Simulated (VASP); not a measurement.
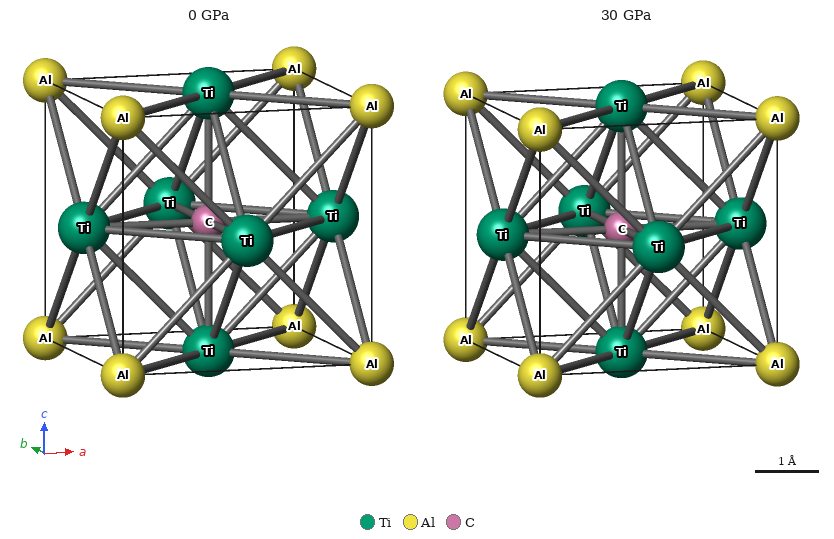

Solid Ti3AlC (set up in Pm-3m), relaxed (cell and atoms) at several target pressures. The picture shows the first and the last member. The picture is a ball-and-stick view of the cell of the calculation, seen slightly off an axis.

Computed with VASP 6.6.1: PBEsol, VASP PAW PBE potentials, recommended. Set-up: plane-wave cutoff 600 eV; k-point mesh 5 × 5 × 5; occupations fermi-dirac; smearing width 0.05 eV; no spin polarisation.

| pressure (GPa) | volume (Å³/atom) | a (Å) |
| --- | --- | --- |
| 0 | 14.206 | 4.141 |
| 2 | 14.038 | 4.125 |
| 5 | 13.806 | 4.102 |
| 10 | 13.444 | 4.066 |
| 20 | ? | ? |
| 30 | 12.346 | 3.952 |

Fill in the missing row.

Murnaghan's form V = V₀(1 + B′P/B₀)^(−1/B′), with V₀ = 14.206 Å³ from the row at zero pressure, fits the other rows with B₀ = 165 GPa and B′ = 3.56 (largest miss 0.003 Å³). At 20 GPa it gives 14.206 × (1 + 3.56 × 20/165)^(−1/3.56) = 12.844 Å³ per atom. The calculation gives 12.841 Å³/atom (a = 4.004 Å). The estimate is 0.003 Å³/atom too high. From the first member to the last: Ti–Ti 2.928 → 2.795 Å, Al–Ti 2.928 → 2.795 Å, C–Ti 2.071 → 1.976 Å.

The whole series:

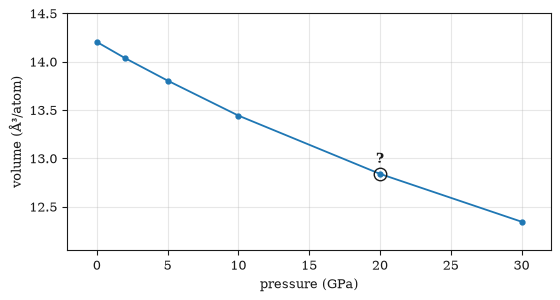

Time and hardware: 6 timed runs behind this (PBEsol cell relaxation; inputs of 5 atoms) took 1.8 to 4.5 min of wall time each (median 2.6 min), on one MPI rank of Intel Xeon Platinum 8259CL (Skylake/Cascade Lake). Launch command: `mpirun -np 1 vasp_std > vasp.out`. The hosts were shared with other jobs, which can slow a run.
